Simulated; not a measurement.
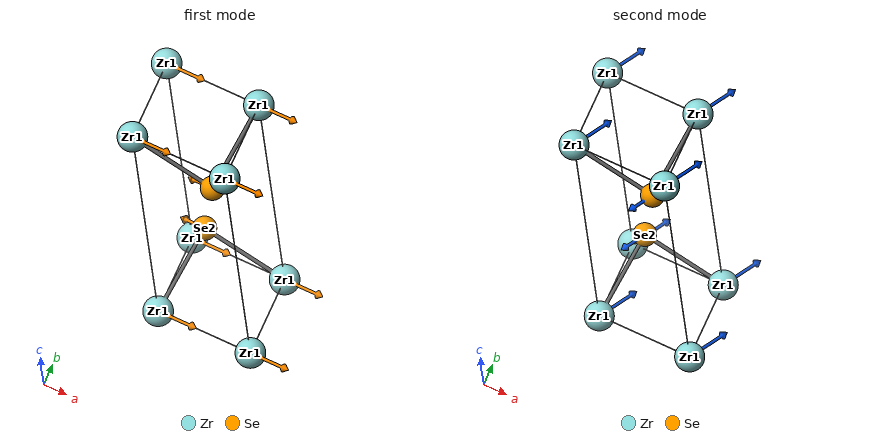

The system is ZrSe2 (P-3m1, No. 164; 3 atoms in the cell); the picture shows the reference structure; its two panels give the patterns of the first and the second mode as arrows. The energy is mapped over two normal modes frozen in (zone-centre modes of the 3-atom cell of this scan). The first coordinate is: amplitude of mode 4 (127 cm⁻¹), largest displacement; the second: amplitude of mode 5 (127 cm⁻¹), largest displacement. Nothing is relaxed (the cell and all other modes fixed). Grid: 7 × 7 points; 14 points were computed and 29 follow by symmetry. At 6 points there is no value. Points are written as (first, second). Energies are in eV per cell, from the lowest grid point. The lowest point has no gap; 34 points of the grid have one on the k-mesh. These are results of an electronic-structure code, DFT PBEsol+D3(BJ), scalar-relativistic, plane waves, PAW, not measurements. Settings: cutoff 420 eV, k-mesh 12×12×8 in the order of the run's cell vectors, gaussian smearing 0.15 eV, no spin polarisation.

Its coordinates:

```yaml
crystal:
  lattice:
    - [3.66226, 0.00000, 0.00000]
    - [-1.83113, 3.17161, 0.00000]
    - [0.00000, 0.00000, 5.83815]
  atoms:
    - { symbol: Zr, position: [0.00000, 0.00000, 0.00000] }
    - { symbol: Se, position: [0.33333, 0.66667, 0.27516] }
    - { symbol: Se, position: [0.66667, 0.33333, 0.72484] }
```

The input of one point:

```yaml
crystal:
  lattice:
    - [3.6622635959, 0.0, 0.0]
    - [-1.8311317979, 3.1716133094, 0.0]
    - [0.0, 0.0, 5.8381467302]
  atoms:
    - { symbol: Zr, position: [0.0, 0.0, 0.0] }
    - { symbol: Se, position: [0.3333333333, 0.6666666667, 0.2751637935] }
    - { symbol: Se, position: [0.6666666667, 0.3333333333, 0.7248362065] }
basis:
  ecutwfc: 420
kpoints:
  mp_grid: { grid: [12, 12, 8] }
hamiltonian:
  xc: pbesol
  pseudopotentials: { kind: paw, paw: { folder: soft_1 } }
  dispersion: d3bj
scf:
  occupations: { method: gaussian, width: 0.15 }
output:
  forces: true
  stress: true
  eigenvalues: true
  write_density: true
  write_potential: true
  elf: true
  volumetric_format: npy
```

Range: amplitude of mode 4 (127 cm⁻¹), largest displacement from −0.265 to 0.265 Å; amplitude of mode 5 (127 cm⁻¹), largest displacement from −0.265 to 0.265 Å.

Q: What will the energy surface look like?

A: The lowest grid point is at (0.000 Å, 0.000 Å). No other kind of well shows on this grid. The highest grid point, (−0.265 Å, −0.265 Å), lies 1.23 eV above the lowest.

```csv
"second ↓, first →",−0.265,−0.177,−0.088,0.000,0.088,0.177,0.265
0.265,1.23,0.80,0.57,0.49,0.57,0.80,1.23
0.177,0.80,–,0.23,0.17,0.23,–,0.80
0.088,0.57,0.23,0.08,0.03,0.08,0.23,0.57
0.000,0.49,–,0.03,0.00,0.03,–,0.49
−0.088,0.57,0.23,0.08,0.03,0.08,0.23,0.57
−0.177,0.80,–,0.23,0.17,0.23,–,0.80
−0.265,1.23,0.80,0.57,0.49,0.57,0.80,1.23
```

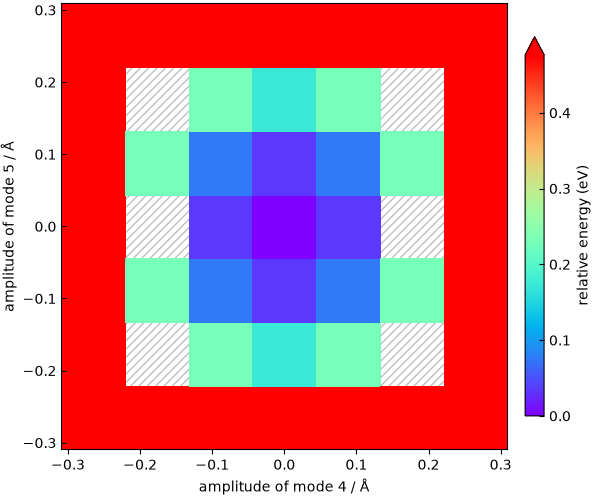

The picture shows one coloured cell a grid point, one colour for all values above the top of the scale, hatched blanks where no value was computed.

Each point was launched as `dft run input.yaml --threads 1 --pin off --max-ram 2048MiB --backend cpu --events-out ev --progress --plain --runs-dir out`. The whole map (14 points run) took 40 min on 1 thread of Arm Neoverse N1, with other jobs on the host.
